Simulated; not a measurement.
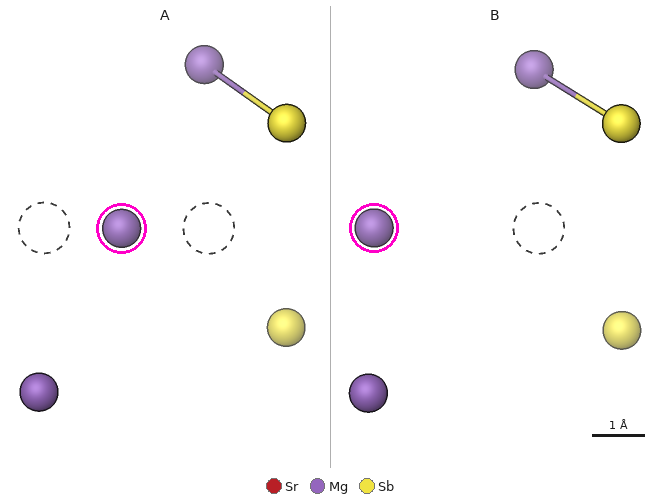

A vacancy jump of magnesium in SrMg$_{2}$Sb$_{2}$ (P-3m1 phase), in a cell of charge −2 (on a uniform background) with 19 atoms, whose images lie 9.2 Å apart. One frame is the relaxed vacancy; in the other the neighbouring Mg atom (ringed) was set half-way along its jump of 3.40 Å and all atoms were relaxed in the symmetry of that start. Dashed circles mark empty sites. Style: ball-and-stick. Shown: the slice 3.8 Å thick through the jump, out to 4.1 Å from its middle, across the jump.

Level of theory: DFT PBE, scalar-relativistic, plane waves, PAW. Settings: plane-wave cutoff 420 eV; k-point mesh 4 × 4 × 4; occupations gaussian; smearing width 0.05 eV; no spin polarisation; atoms relaxed in a fixed cell; force threshold 0.02 eV/Å.

Which frame is the half-way one, and how far apart are the two in energy?

Answer. Frame A is the half-way start after relaxation. It lies 0.62 eV above the relaxed vacancy. The atom stays half-way, on the straight line. The symmetry of the start was kept and can hold it there, so for a path with one hump at the middle this is the barrier or an upper bound to it. There it has 2 Sb as nearest neighbours, the closest at 2.68 Å. The gap on the mesh is 0.85 eV with the relaxed vacancy and 0.80 eV half-way.

Limits of the set-up: the cell is charged, on a uniform background, and energies carry no finite-size correction.

Of two of the runs behind this (PBE relaxation; inputs of 19 atoms), the shorter took 2.2 min of wall time and the longer 2.6 min, on 4 threads (processor not recorded). Launch command: `dft run input.yaml --threads 4 --pin off --max-ram 9216MiB --backend cpu --events-out ev --progress --plain --runs-dir out`. The program was a development build.
